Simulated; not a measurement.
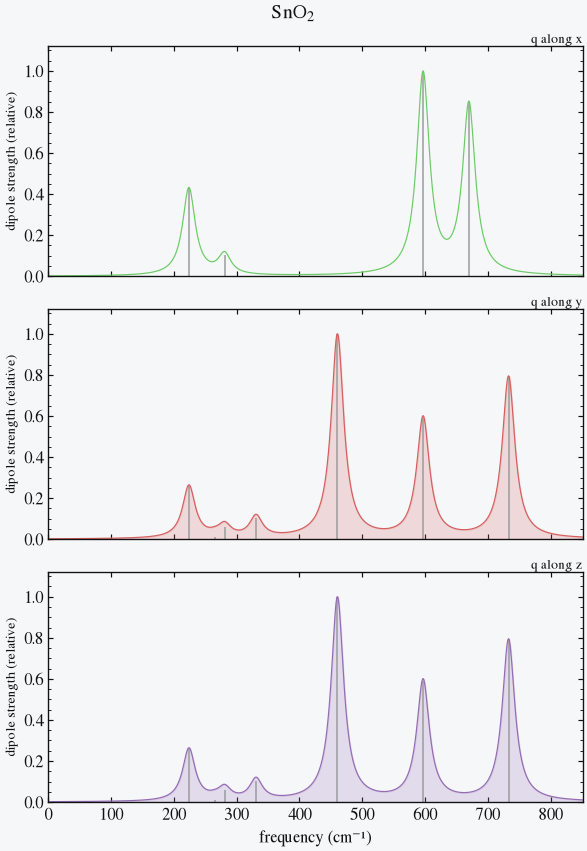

The figure shows the polar optical modes, transverse and longitudinal, for each direction of approach to the zone centre for SnO₂, space group P4_2/mnm (No. 136). Lines are broadened by Lorentzians of 24 cm⁻¹ full width; each panel is scaled to its strongest line.

Starting cell:
```yaml
crystal:
  lattice:
    - [-3.19049, 3.33912, 3.33912]
    - [3.19049, -3.33912, 3.33912]
    - [3.19049, 3.33912, -3.33912]
  atoms:
    - { symbol: Sn, position: [0.00000, 0.25000, 0.75000] }
    - { symbol: Sn, position: [0.00000, 0.75000, 0.25000] }
    - { symbol: Sn, position: [0.50000, 0.50000, 0.50000] }
    - { symbol: Sn, position: [0.50000, 0.00000, 0.00000] }
    - { symbol: O, position: [0.19393, 0.19393, 0.50000] }
    - { symbol: O, position: [0.69393, 0.75000, 0.94393] }
    - { symbol: O, position: [0.19393, 0.69393, 0.00000] }
    - { symbol: O, position: [0.30607, 0.75000, 0.55607] }
    - { symbol: O, position: [0.69393, 0.25000, 0.44393] }
    - { symbol: O, position: [0.30607, 0.25000, 0.05607] }
    - { symbol: O, position: [0.80607, 0.30607, 0.00000] }
    - { symbol: O, position: [0.80607, 0.80607, 0.50000] }
```

Method: optical phonons of an insulator on the approach to the zone centre along x, y and z with the field of polar modes, imaginary frequencies are negative, field response on a mesh refined by the program; plane waves with PAW datasets. Level: LDA, no spin polarisation.

- wave cutoff: 420 eV
- k mesh: 6×6×6
- occupations: fixed
- pressure: 0 GPa

Question: Where do the polar lines stronger than 2 % of the strongest lie for each direction?

Answer: Along x the polar lines lie at 223.9, 280.7, 596.8, 669.8 cm⁻¹; along y the polar lines lie at 223.9, 280.7, 330.8, 460.4, 596.8, 732.9 cm⁻¹; along z the polar lines lie at 223.9, 280.7, 330.8, 460.4, 596.8, 732.9 cm⁻¹.

Caveats: structure snapped to symmetry.

Time and hardware: the LDA phonon run behind this took 12 min (wall time) on 4 threads of Intel Xeon at 2.5 GHz (Skylake/Cascade Lake), with a peak memory of 4.2 GiB. Launch command: `dft run input.yaml --threads 4 --pin off --max-ram 12288MiB --backend cpu --events-out ev --progress --plain --runs-dir out`. The host was shared, so the time is rough. The program was a development build.
